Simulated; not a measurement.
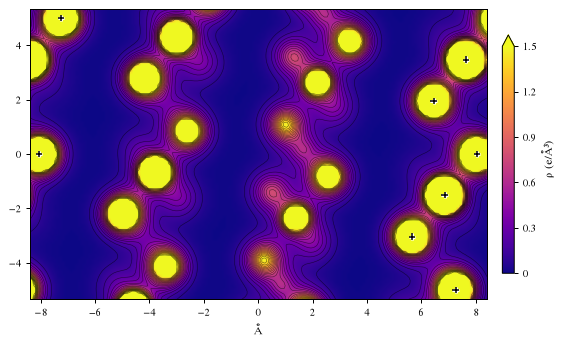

The valence electron density on a plane through atoms (crosses mark nuclei in the plane).

The calculation used an electronic-structure code, DFT PBE+U, scalar-relativistic, plane waves, PAW.

Candidates:
A. MnH$_{2}$O$_{2}$, a = 3.61 Å, b = 3.61 Å, c = 4.47 Å, α = 90.00°, β = 90.00°, γ = 120.00°. Space group P3m1; a cell that goes back to a database of computed crystals (as listed there, or changed since), not necessarily the ambient phase; Hubbard U of 4 eV on Mn d only; spin-polarised.
B. MnO$_{2}$, a = 2.92 Å, b = 2.92 Å, c = 15.84 Å, α = 90.00°, β = 90.00°, γ = 120.00°. Space group R-3m; a cell that goes back to a database of computed crystals (as listed there, or changed since), not necessarily the ambient phase; Hubbard U of 3.9 eV on Mn d only; spin-polarised.

> Which system is this?

Candidate B: MnO$_{2}$ on the (111) plane of the conventional cell, which holds Mn and O. Mn–O (1.94 Å): the density is about 0.75 e/Å³ at the midpoint.

Wall-clock times: PBE+U single point (5 atoms), 46 s on one thread of Arm Neoverse V2; PBE+U cell relaxation (3 atoms), 9.3 min on one thread of Arm Neoverse V1. This isn't a like-for-like benchmark. The hosts were shared, and the program was a development build.
